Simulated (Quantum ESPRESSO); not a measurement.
**Energy of TiAl along an even scaling of the cell**

System: TiAl (Pm-3m, 2 atoms in the cell).
Method: Kohn-Sham DFT of a periodic cell, r2SCAN, SG15 PBE 1.2, no spin polarisation (Quantum ESPRESSO 7.5).

The 7 runs differ only in the geometry, by an even scaling of the cell at fixed fractional positions. The structure derives from a Materials Project entry.

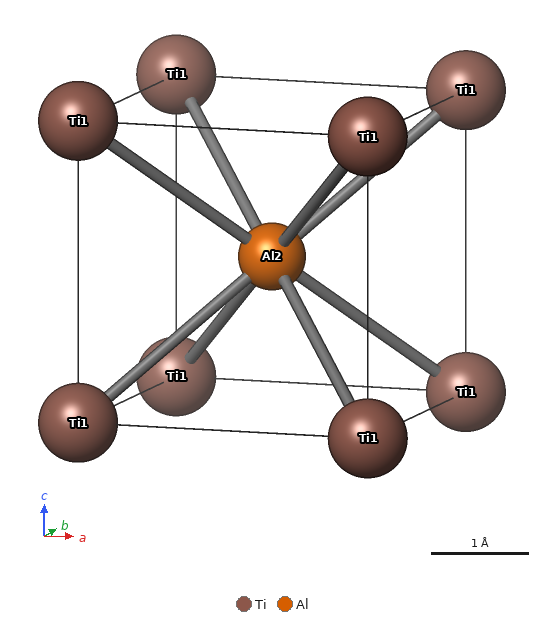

Figure 1. The structure of run 4 (ball-and-stick view of the cell of the calculation, seen slightly off an axis; atoms are numbered from 1 in the order of the input).

**Input of run 4**
```
&CONTROL
  calculation = 'scf'
  prefix = 'pwscf'
  outdir = './tmp'
  pseudo_dir = './pseudo'
  tprnfor = .true.
  tstress = .true.
  disk_io = 'nowf'
/
&SYSTEM
  ibrav = 0
  nat = 2
  ntyp = 2
  ecutwfc = 75
  nbnd = 18
  input_dft = 'r2scan'
  occupations = 'smearing'
  smearing = 'fd'
  degauss = 0.00367493
  nosym = .true.
  nr1 = 36
  nr2 = 36
  nr3 = 36
/
&ELECTRONS
  conv_thr = 1d-08
  electron_maxstep = 120
  mixing_beta = 0.5
/
ATOMIC_SPECIES
Ti    47.8670 Ti_ONCV_PBE-1.2.upf
Al    26.9815 Al_ONCV_PBE-1.2.upf
CELL_PARAMETERS angstrom
   3.1790640000    0.0000000000    0.0000000000
   0.0000000000    3.1790640000    0.0000000000
   0.0000000000    0.0000000000    3.1790640000
ATOMIC_POSITIONS crystal
Ti     0.0000000000    0.0000000000    0.0000000000
Al     0.5000000000    0.5000000000    0.5000000000
K_POINTS automatic
6 6 6 0 0 0
```

Command:
```bash
OMP_NUM_THREADS=1 mpirun -n 2 pw.x -nk 2 -in pw.in > pw.out
```

Run 6 differs from it as follows:
```diff
-   3.1790640000    0.0000000000    0.0000000000
-   0.0000000000    3.1790640000    0.0000000000
-   0.0000000000    0.0000000000    3.1790640000
+   3.2208985869    0.0000000000    0.0000000000
+   0.0000000000    3.2208985869    0.0000000000
+   0.0000000000    0.0000000000    3.2208985869
```

**Results, with one run withheld**

| run | volume per atom (Å³) | free energy per atom, from the lowest run given (meV) | pressure (GPa) |
| --- | --- | --- | --- |
| 1 | 15.101 | 22.09 | 7.98 |
| 2 | 15.422 | 9.06 | 4.92 |
| 3 | 15.743 | 1.88 | 2.15 |
| 4 | 16.065 | 0.00 | −0.35 |
| 5 | 16.386 | 2.87 | −2.60 |
| 6 | 16.707 | ? | ? |
| 7 | 17.028 | 21.13 | −6.48 |

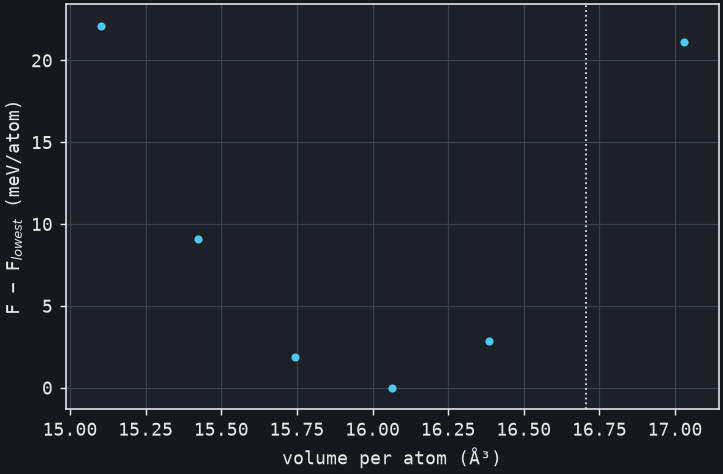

Figure 2. Free energy per atom of the runs given; the dotted line marks run 6.

What should run 6 give?

A cubic polynomial in V^(−2/3) (the Birch–Murnaghan form), fitted to the 6 runs given, misses them by at most 0.01 meV per atom. With x = V^(−2/3) − 0.15791 Å⁻², it reads F = 0.14539 + 643.97 x + 5.4633e+05 x² + 1.9701e+05 x³ (meV per atom). At run 6 it gives 10.06 meV per atom, and the run itself gives 10.05. The slope of the fit gives a pressure −dF/dV of −4.59 GPa there, and the run prints −4.64 GPa. The fit has its minimum at 16.026 Å³ per atom, where V d²F/dV² gives 120 GPa: the bulk modulus at this level, since symmetry fixes the shape and the positions.

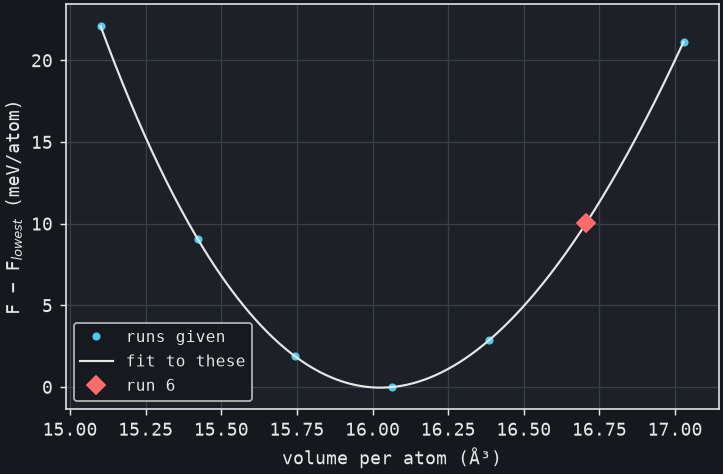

Figure 3. The fit and the withheld run.

**Some lines of the output (run 6)**
```
[...]
     total energy              =    -253.85983472 Ry
     total energy              =    -253.91410311 Ry
     total energy              =    -253.91797384 Ry
     total energy              =    -253.93310872 Ry
     total energy              =    -253.93334005 Ry
     total energy              =    -253.93334786 Ry
     total energy              =    -253.93334984 Ry
     total energy              =    -253.93334994 Ry
     total energy              =    -253.93334995 Ry
     the Fermi energy is    12.6816 ev
!    total energy              =    -253.93334995 Ry
     The total energy is F=E-TS. E is the sum of the following terms:
     Computing stress (Cartesian axis) and pressure
          total   stress  (Ry/bohr**3)                   (kbar)     P=      -46.36
```

Notes: Further notes kept with the run: potentials made for another functional. Notes on the run: SCF correction compared to forces is large. Points of doubt noted for this run: coarse mesh; potentials made for another functional.

Run times: 7 timed runs behind this (r2SCAN single point; inputs of 2 atoms) needed 1.7 to 2 min of wall time each (median 1.8 min), on 2 MPI ranks of Arm Neoverse V1. The hosts were shared, so the times are rough.
